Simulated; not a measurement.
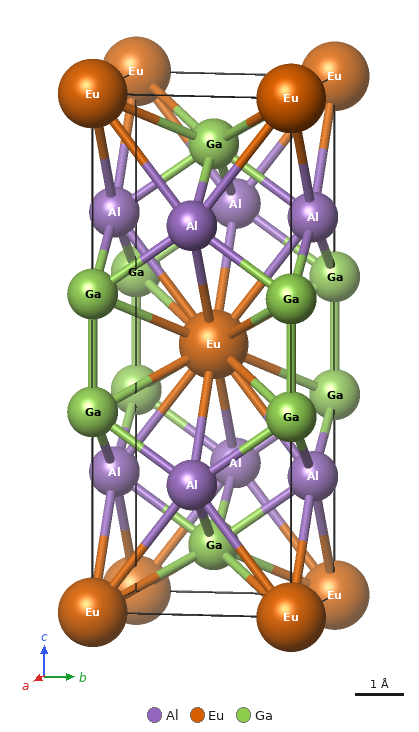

View slightly off an axis, drawn as a ball-and-stick model. The edges of the conventional unit cell are marked.

EuAl2Ga2, ThCr₂Si₂ type, space group I4/mmm (No. 139), a = 4.293 Å, b = 4.293 Å, c = 11.029 Å, α = 90.00°, β = 90.00°, γ = 90.00°. Its origin is a structure listed in the Materials Project. Earlier steps of the study, as a rule a relaxation of our own, may have changed the cell and positions, so they can lie some per cent off the listed ones. The program was used for an electronic-structure calculation on it.

This one geometry was computed with an electronic-structure code (DFT, plane waves, PAW) at four levels of theory: LDA, PBEsol, r2SCAN and PBE with spin-orbit coupling.

Question: Which level gives the highest pressure at this volume, and what does that say about its equilibrium volume?

Answer: Highest: PBE with spin-orbit coupling (-0.1 GPa), which points to the largest equilibrium volume. Lowest, with the smallest volume: LDA (-5.0 GPa). Levels within 0.5 GPa of each other can't be told apart.

Question: How does the band gap change with the level of theory?

Answer: All levels give a metal.

Question: Collect the results in a table.

Answer:
| level | cutoff (eV) | k-mesh of the run's cell | gap (eV) | pressure (GPa) | absolute moment (μB/atom) |
| --- | --- | --- | --- | --- | --- |
| LDA | 420 | 10×10×10 | metal | -5.0 | 1.41 |
| PBEsol | 420 | 10×10×10 | metal | -2.8 | 1.42 |
| r2SCAN | 500 | 10×10×10 | metal | -1.3 | 1.47 |
| PBE with spin-orbit coupling | 420 | 10×10×10 | metal | -0.1 | 1.42 |

Gaps are taken on the k-mesh, the band path or extra points of each run.

Wall-clock times with 5 atoms in the input: PBEsol single point, 9.2 s; LDA single point, 12 s; r2SCAN single point, 37 s; PBE single point with spin-orbit coupling, 2.3 min. They ran on 4 threads of Intel Xeon 6975P-C (Granite Rapids). Launch command: `dft run input.yaml --threads 4 --pin off --max-ram 7168MiB --backend cpu --events-out ev --progress --plain --runs-dir out`. This isn't a like-for-like benchmark. The hosts were shared with other jobs. The program was a development build.
